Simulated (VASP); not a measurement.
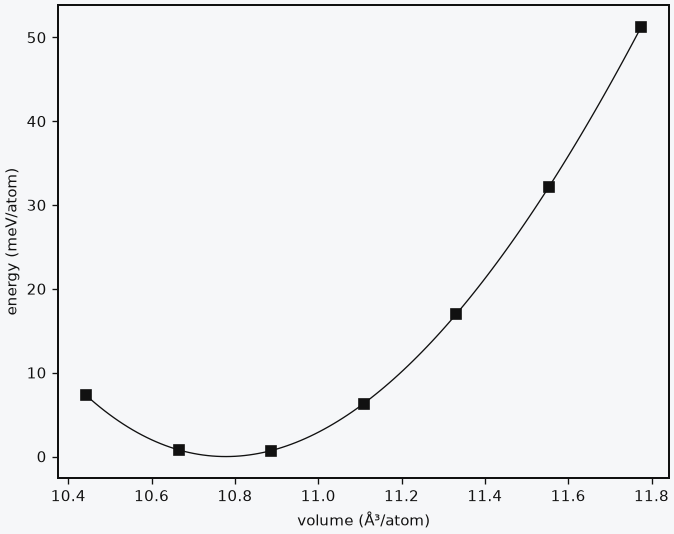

The figure shows the energy against volume for SiNi₃, space group Pm-3m (No. 221).

Cell as given: a = 3.542 Å, b = 3.542 Å, c = 3.542 Å, α = 90.00°, β = 90.00°, γ = 90.00°; 4 atoms.

Computed with VASP 6.6.1: plane-wave DFT, collinear spins; energies at scaled volumes of the given cell, shape and fractions fixed, counted from the fit's minimum, third-order Birch-Murnaghan fit. Level: PBE, collinear spin.

- k mesh: 8×8×8
- occupations: Fermi–Dirac
- smearing width: 0.05 eV
- potentials: VASP PAW PBE potentials, recommended
- wave cutoff: 520 eV

This calculation gives: equilibrium volume 10.78 Å³/atom and bulk modulus 211 GPa.

Now Si is replaced by Ge on all its sites, which gives Ni₃Ge in the same structure. What happens?

The equilibrium volume rises from 10.78 to 11.46 Å³/atom (+6.3 %) and the bulk modulus falls from 211 to 188 GPa (−11 %).

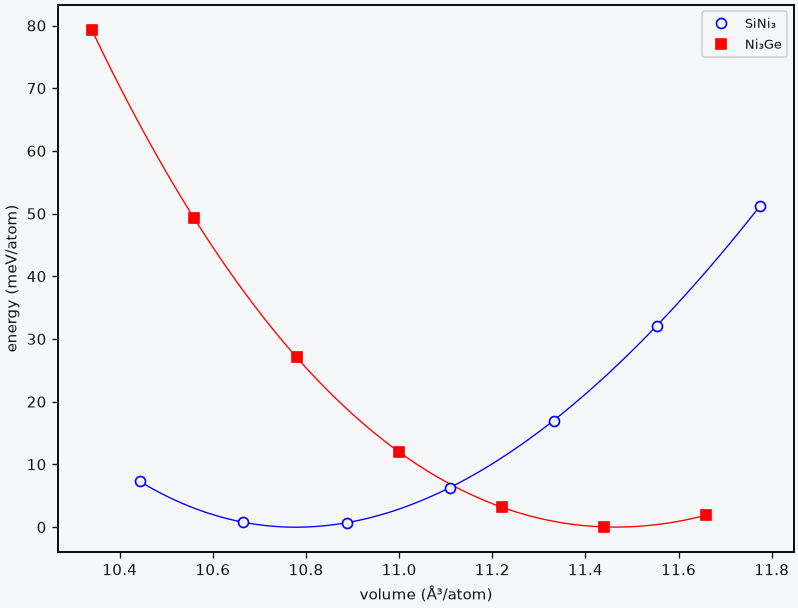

The two results together.

V0 and the bulk modulus come from third-order Birch–Murnaghan fits.

Wall time of the runs with 4 atoms in the input: PBE single point (2 runs), 70 to 90 s each; PBE equation of state (13 runs), 52 s to 10 min each. They ran on one MPI rank of AMD EPYC 9R45 (Zen 5) or Intel Xeon Platinum 8488C (Sapphire Rapids). This isn't a like-for-like benchmark. The hosts were shared with other jobs, which can slow a run.
